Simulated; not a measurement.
## TiSi6: geometry relaxation (part 3 of 3)

TiSi6 (slab, 7 atoms in the cell); DFT PBEsol, scalar-relativistic, plane waves, PAW, spin-polarised; cutoff 420 eV, 9×9×1 k-mesh, Gaussian smearing of 0.05 eV, collinear spins. The structure derives from a Materials Project entry. The input holds or restrains some coordinates. It belongs to a series of runs on one base structure; here: Ti put at a top Si site.

Geometry of the input (Å; fractional positions):
```
3.8249  0.0000  0.0000
-1.9124  3.3125  0.0000
0.0000  0.0000  26.1211
Si 0.6667  0.3333  0.3254
Si 0.3333  0.6667  0.3559
Si 0.3333  0.6667  0.4465
Si 0.6667  0.3333  0.4756
Si 0.6667  0.3333  0.5673
Si 0.3333  0.6667  0.5929
Ti 0.3333  0.6667  0.6971
```

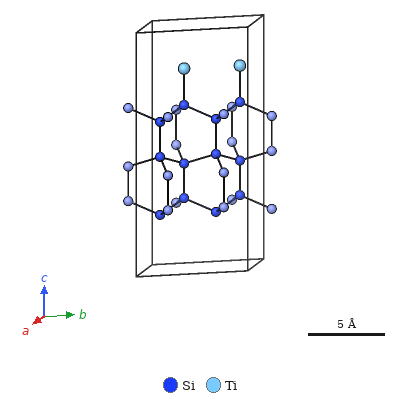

Figure 1. The geometry at step 3 of the log (ball-and-stick view of the 1 × 2 repeat of the cell, with the vacuum cut short, seen slightly off an axis; neighbours outside the cell are drawn fainter).

```
WARN: The output density's exchange-correlation potential varies sharply where the density is thin. Do not read a vacuum level from v_tot or v_xc, or from such a field of the output density. On a cell that repeats whose density bears no net charge and no dipole along the vacuum's axis use v_es (v_loc + v_h of the components); under efield.dipole_correction with no amplitude use v_es + v_field, which holds any external_charges[].barrier, or the levels of the report's work_function block, which leave it out; under a non-zero efield.amplitude the vacuum is tilted and has no level; on a cell that repeats and bears such a dipole with no correction it is tilted too, and efield.dipole_correction with no amplitude gives each side of its ramp a level where efield: is served; in a cell that repeats whose density bears a net charge (total_charge, or a fill off its count) it is curved and has none; of a slab under crystal.periodic whose density bears no net charge use v_es, which has a level on each side, short of where the two are joined; of another it falls or rises all the way out and has none; of a slab beside external_charges read slab_vacuum_level instead, which it has where they leave it neutral. The grid or the basis barely resolves most such structure, and the values can differ between equally converged runs; as a rule a tighter scf.convergence.dr2_threshold does not remove it. Where the density itself ripples (under the LDA too) a higher basis.ecutwfc lessens it. The files hold the spikes' plane waves up to the density's cutoff. Files: v_tot_of_output_density and the like, and their columns of v_z.tsv (output.write_potential); v_xc_of_output_density and the like, and their columns of v_comp_z.tsv (output.write_potential_components). Measured: with its Gaussian average of σ = 0.25 Å subtracted twice, the exchange-correlation potential is over 0.1 eV at 1111 of the grid points where the equally averaged density (valence and model cores) is under 1e-3 e/Å³, and 1.11 eV at the most among them, at an averaged density of 1.8e-8 e/Å³. The input density's (outcome.potential() and, of a run that writes arrays, v_tot and v_xc) is over 0.1 eV, so measured, at 11 points of its own thin density, 0.317 eV at the most. See output.write_potential in the manual, Limitations
SCF converged after 5 iterations
Magnetization: 1.9219 μB (18.9610 up, 17.0390 down)
Absolute magnetization: 3.5118 μB (∫|ρ↑−ρ↓|, with the PAW one-centre terms)
Spin contamination: 0.7819 ħ² per cell (⟨S²⟩ above its minimum at these occupations)
Per-site moments (μB) at R_I (Å): [(-0.19417207674282863, 0.9684117023674468), (-0.02567710894192589, 0.9684117023674468), (-0.03882302493731609, 0.9673695950014449), (-0.0066204355752415124, 0.9673695950014449), (0.002664799290361699, 0.9700961504150889), (-0.014372585693189357, 0.9700961504150889), (1.5719080904715015, 1.0447968931415121)]
Free energy (F): -6198.229507 eV
Harris-Foulkes:  -6198.229507 eV  (|F-HF|=5.28e-8)
Internal energy: -6198.223965 eV  (E = F + TS)
E sigma→0 (E₀):  -6198.226736 eV
Entropy (-TS):   -0.005543 eV (-0.792 meV/atom)
Fermi energy:    0.540948 eV
Dipole field:    D = 0.042567 V/Å  (p = 0.077852 e·Å, saw-weighted, corrected)
Work function:   Φ+ = 3.6732 eV   Φ− = 4.7851 eV
Levels:          The Fermi level and band energies are counted from a zero that moves with the ramp; work functions are not
--- Per-component energies (eV) ---
  E_band       = -413.198634
  E_kinetic    = 505.816014
  E_local      = -12532.638974  (includes V_loc(G=0)·N_el)
  E_nonlocal   = 170.412243
  E_hartree    = 6013.048926
  E_xc         = -418.905635
  E_vxc        = -394.616356  (∫ρ·V_xc dr)
  E_paw        = -4017.286741  (= ΣΔE_a)
  E_vpaw       = -187.105406  (= ΣTr[D̂ρ^β])
  E_aug_tail   = 0.000156  (compensation charges beyond the density's cutoff)
  E_efield     = 0.001657  (sawtooth field / dipole correction)
  E_vefield    = -1.148830  (∫n·V_field dr)
  E_ewald      = 4080.999642
  E_core_change = 0.328748  (= ΣΔE_core)
  E_smearing   = -0.005543  (= −TS)
  E_closure    = -0.000000  (closes the sum)
  Σ components = -6198.229507   (vs F -6198.229507, Δ=0.00e0)
--- Forces (eV/Å), atoms counted from 1 ---
  atom   1  Si     0.00000000     0.00000000     0.42611445
  atom   2  Si     0.00000000    -0.00000000    -0.64714655
  atom   3  Si     0.00000000    -0.00000000     0.21695276
  atom   4  Si     0.00000000     0.00000000    -0.00364626
  atom   5  Si     0.00000000     0.00000000     0.00923131
  atom   6  Si     0.00000000    -0.00000000     0.00473437
  atom   7  Ti     0.00000000    -0.00000000    -0.00620728
  max |Σ_I F_I| component: 3.28e-5 eV/Å
--- Band table (eV; the first three rows and the last of 24) ---
  k-point 0 ↑: bands = ["-57.1491", "-33.5291", "-33.5291", "-33.4970", "-11.0486", "-10.2405", "-9.3907", "-5.4727", "-3.6287", "-2.2613", "-0.6323", "-0.4208", "-0.4208", "0.0965", "0.0965", "0.5095", "0.5095", "0.5321", "0.6108", "0.6108", "1.1606", "1.1606", "1.3362", "2.2199", "3.2109", "3.2704"]
  k-point 1 ↑: bands = ["-57.1489", "-33.5323", "-33.5299", "-33.4967", "-10.9042", "-10.0959", "-9.2434", "-5.3934", "-3.5415", "-2.1807", "-1.4686", "-0.8392", "-0.7556", "-0.7021", "-0.1563", "-0.1560", "0.3661", "0.4313", "0.5274", "0.6000", "1.0978", "1.1022", "1.3970", "2.6385", "3.4713", "3.6061"]
  k-point 2 ↑: bands = ["-57.1483", "-33.5402", "-33.5320", "-33.4958", "-10.4784", "-9.6697", "-8.8077", "-5.2936", "-3.6194", "-2.9968", "-2.3429", "-2.1880", "-1.4575", "-1.2332", "-0.6555", "-0.3846", "-0.1155", "0.2583", "0.3820", "0.8175", "1.0094", "1.0762", "1.4416", "2.2842", "2.8873", "3.6728"]
  k-point 11 ↓: bands = ["-55.5328", "-31.9808", "-31.8656", "-31.8656", "-8.1125", "-7.9948", "-6.9229", "-6.8481", "-6.0623", "-6.0544", "-4.1605", "-3.5019", "-2.8429", "-2.1411", "-2.1142", "-0.6302", "0.0409", "1.4230", "1.7002", "1.7886", "1.8483", "2.6524", "2.8398", "3.8892", "3.9280", "4.1426"]
--- Relaxed structure (5 steps of the walk, 5 accepted, 0 SCFs on fresh bases) ---
  F+E_penalty+E_count = -6198.22950707 eV   max|allowed force component| = 9.231e-3 eV/Å
  atoms:
    - { symbol: Si, position: [0.6666666666666667, 0.3333333333333332, 0.32540703390000003] }
    - { symbol: Si, position: [0.33333333333333337, 0.6666666666666667, 0.3559122529] }
    - { symbol: Si, position: [0.33333333333333337, 0.6666666666666667, 0.44646421000000003] }
    - { symbol: Si, position: [0.6666666666666667, 0.3333333333333332, 0.4766832917837846] }
    - { symbol: Si, position: [0.6666666666666667, 0.3333333333333332, 0.5681938920549342] }
    - { symbol: Si, position: [0.33333333333333337, 0.6666666666666667, 0.5991566670609837] }
    - { symbol: Ti, position: [0.33333333333333337, 0.6666666666666667, 0.6961218743208567] }
--- Löwdin populations: 7 sites ---
  site symbol       q [e]    m [muB]
     0     Si      3.9387    -0.6216
     1     Si      3.9752    -0.0037
     2     Si      3.9439    -0.0890
     3     Si      3.9671    -0.0081
     4     Si      3.9496     0.0170
     5     Si      4.1716    -0.0542
     6     Ti     11.6097     2.5166
  spilling = 0.012341 (of n_electrons = 36.000000)
```

## File populations.tsv
```
# site	symbol	l	j	q_up	q_dn
# orbitals = lowdin
# n_electrons = 36.000000
# spilling = 0.012341
0	Si	0_3S	-	0.627826	0.706438
0	Si	1_3P	-	1.030725	1.573733
1	Si	0_3S	-	0.597386	0.594867
1	Si	1_3P	-	1.388347	1.394556
2	Si	0_3S	-	0.595742	0.611077
2	Si	1_3P	-	1.331716	1.405336
3	Si	0_3S	-	0.603157	0.604756
3	Si	1_3P	-	1.376304	1.382852
4	Si	0_3S	-	0.617305	0.599481
4	Si	1_3P	-	1.365999	1.366798
5	Si	0_3S	-	0.631736	0.640344
5	Si	1_3P	-	1.426990	1.472566
6	Ti	0_3S	-	0.988410	0.988794
6	Ti	0_4S	-	0.578029	0.358559
6	Ti	1_3P	-	2.996207	2.995401
6	Ti	2_3D	-	2.500498	0.203771
```

## Trajectory as extended XYZ (Å, eV, eV/Å), 5 frames, from step=1 to step=5
```
7
Lattice="3.8249 0.0000 0.0000 -1.9124 3.3125 0.0000 0.0000 0.0000 26.1211" Properties=species:S:1:pos:R:3:forces:R:3 step=1 energy=-6198.11278
Si    1.9124    1.1041    8.5000    0.0000   0.0000   0.4173
Si    0.0000    2.2083    9.2968    0.0000   0.0000  -0.6974
Si    0.0000    2.2083   11.6622    0.0000   0.0000   0.0694
Si    1.9124    1.1041   12.4243    0.0000   0.0000   0.0279
Si    1.9124    1.1041   14.8176    0.0000   0.0000  -0.4165
Si    0.0000    2.2083   15.4882    0.0000   0.0000   1.2796
Ti    0.0000    2.2083   18.2082    0.0000   0.0000  -0.6808
7
Lattice="3.8249 0.0000 0.0000 -1.9124 3.3125 0.0000 0.0000 0.0000 26.1211" Properties=species:S:1:pos:R:3:forces:R:3 step=2 energy=-6198.20659
Si    1.9124    1.1041    8.5000    0.0000   0.0000   0.4214
Si    0.0000    2.2083    9.2968    0.0000   0.0000  -0.6572
Si    0.0000    2.2083   11.6622    0.0000   0.0000   0.2439
Si    1.9124    1.1041   12.4525    0.0000   0.0000   0.0669
Si    1.9124    1.1041   14.8630    0.0000   0.0000  -0.2475
Si    0.0000    2.2083   15.6238    0.0000   0.0000   0.5628
Ti    0.0000    2.2083   18.2430    0.0000   0.0000  -0.3907
7
Lattice="3.8249 0.0000 0.0000 -1.9124 3.3125 0.0000 0.0000 0.0000 26.1211" Properties=species:S:1:pos:R:3:forces:R:3 step=3 energy=-6198.22322
Si    1.9124    1.1041    8.5000    0.0000   0.0000   0.4247
Si    0.0000    2.2083    9.2968    0.0000   0.0000  -0.6480
Si    0.0000    2.2083   11.6622    0.0000   0.0000   0.2001
Si    1.9124    1.1041   12.4480    0.0000   0.0000   0.0288
Si    1.9124    1.1041   14.8414    0.0000   0.0000  -0.0406
Si    0.0000    2.2083   15.6487    0.0000   0.0000  -0.2467
Ti    0.0000    2.2083   18.1350    0.0000   0.0000   0.2819
7
Lattice="3.8249 0.0000 0.0000 -1.9124 3.3125 0.0000 0.0000 0.0000 26.1211" Properties=species:S:1:pos:R:3:forces:R:3 step=4 energy=-6198.22949
Si    1.9124    1.1041    8.5000    0.0000   0.0000   0.4263
Si    0.0000    2.2083    9.2968    0.0000   0.0000  -0.6474
Si    0.0000    2.2083   11.6622    0.0000   0.0000   0.2171
Si    1.9124    1.1041   12.4515    0.0000   0.0000  -0.0038
Si    1.9124    1.1041   14.8419    0.0000   0.0000   0.0094
Si    0.0000    2.2083   15.6507    0.0000   0.0000   0.0050
Ti    0.0000    2.2083   18.1835    0.0000   0.0000  -0.0065
7
Lattice="3.8249 0.0000 0.0000 -1.9124 3.3125 0.0000 0.0000 0.0000 26.1211" Properties=species:S:1:pos:R:3:forces:R:3 step=5 energy=-6198.22951
Si    1.9124    1.1041    8.5000    0.0000   0.0000   0.4261
Si    0.0000    2.2083    9.2968    0.0000   0.0000  -0.6471
Si    0.0000    2.2083   11.6622    0.0000   0.0000   0.2170
Si    1.9124    1.1041   12.4515    0.0000   0.0000  -0.0036
Si    1.9124    1.1041   14.8419    0.0000   0.0000   0.0092
Si    0.0000    2.2083   15.6507    0.0000   0.0000   0.0047
Ti    0.0000    2.2083   18.1835    0.0000   0.0000  -0.0062
```

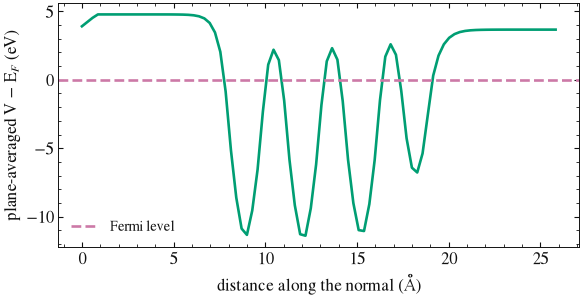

Figure 2. Plane average of the electrostatic potential energy of an electron across the cell, from the Fermi level. The vacuum level lies 3.67 eV above the Fermi level on the upper side and 4.79 eV on the lower.

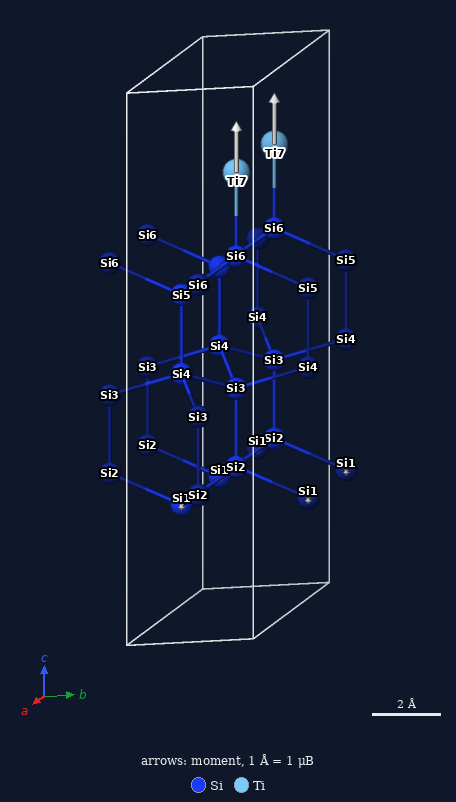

Figure 3. Magnetic moments of the sites as white arrows (ball-and-stick view of the 2 × 1 repeat of the cell, with the vacuum cut short, seen slightly off an axis; neighbours outside the cell are drawn fainter; atoms are numbered from 1 in the order of the input); small moments hardly show. The run is collinear, so the axis drawn is arbitrary. Site moments: Ti7 (1.57 μB); Si1 (−0.19 μB). They are counted near the atoms and needn't add up to the moment of the cell.

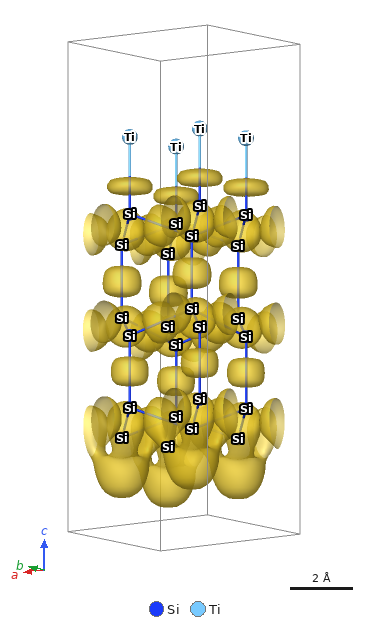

Figure 4. Isosurface of the electron localisation function at 0.8 (yellow), seen at an oblique angle. Only the valence region is drawn (cores and ρ < 0.01 e/Å³ removed). Sticks mark near contacts. Ti–Si (2.53 Å): the ELF is about 0.75 at the midpoint. In a PAW calculation such maps are meaningful between the atoms, not at the nuclei.

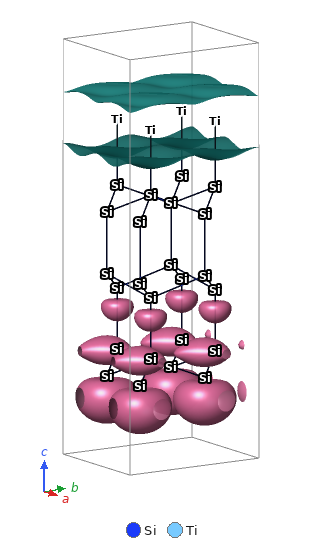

Figure 5. Isosurfaces of the magnetisation density (up minus down) at +0.02 (teal) and −0.02 e/Å³ (pink), seen slightly off an axis. Sticks mark near contacts. The largest spin moments sit on Ti: +1.6 μB in one cell of 7 atoms: a single local moment. The cell of the calculation (7 atoms) carries 1.9 μB net.

## Summary

- outcome: converged under the restraints of the input
- electrons treated: 36
- free energy: −6198.2295 eV
- work function, top face: 3.67 eV
- work function, bottom face: 4.79 eV
- Fermi energy: 0.541 eV
- gap on the k-point mesh: none (metallic)
- net moment of the cell: 1.92 μB
- integrated absolute moment: 3.51 μB
- final volume: 330.95 Å³
- work function (upper face): 3.67 eV
- largest force (length of the vector) at the end, held atoms and coordinates included: 0.647 eV/Å
- hardware: 1 thread of Intel Xeon (Sapphire Rapids), 64 GiB of memory available, shared host
- wall time: 1.8 min
- peak memory: 0.67 GiB

The program warns: the exchange-correlation potential is rough where the density is thin.
